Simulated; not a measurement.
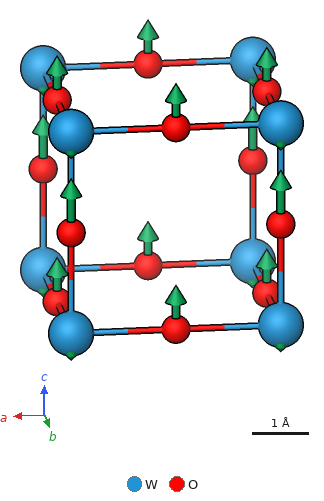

One vibrational mode of solid WO3 at the zone centre. Displacements are drawn as green arrows; their common scale and sign are arbitrary. A ball-and-stick model of the cell of the calculation, seen from a free direction.

These are results of an electronic-structure code, DFT PBE, scalar-relativistic, plane waves, PAW, not measurements. Settings: plane-wave cutoff 420 eV; k-point mesh 8 × 8 × 8; occupations gaussian; smearing width 0.05 eV; no spin polarisation.

Frequencies are those without the non-analytic (LO–TO) term.

What mode is this, and where does it lie in the spectrum?

This is the T₁u mode (triply degenerate; one member of the set is drawn) at 298i cm⁻¹, the lowest optical level, infrared-active by symmetry. All motion is along c; it stretches short O–W bonds (1.91 Å); the kinetic energy is shared as O 80 %, W 20 %. The frequency is imaginary, so the structure is unstable against this distortion. Freezing in the drawn pattern lowers the space group from Pm-3m to P4mm (No. 99).

Run time: the PBE phonon run behind this took 44 s of wall time on 2 threads of Arm Neoverse V1, with a peak memory of 0.47 GiB. The command was `dft run input.yaml --threads 2 --pin off --max-ram 5120MiB --backend cpu --events-out ev --progress --plain --runs-dir out`. The host was shared with other jobs. The program was a development build.
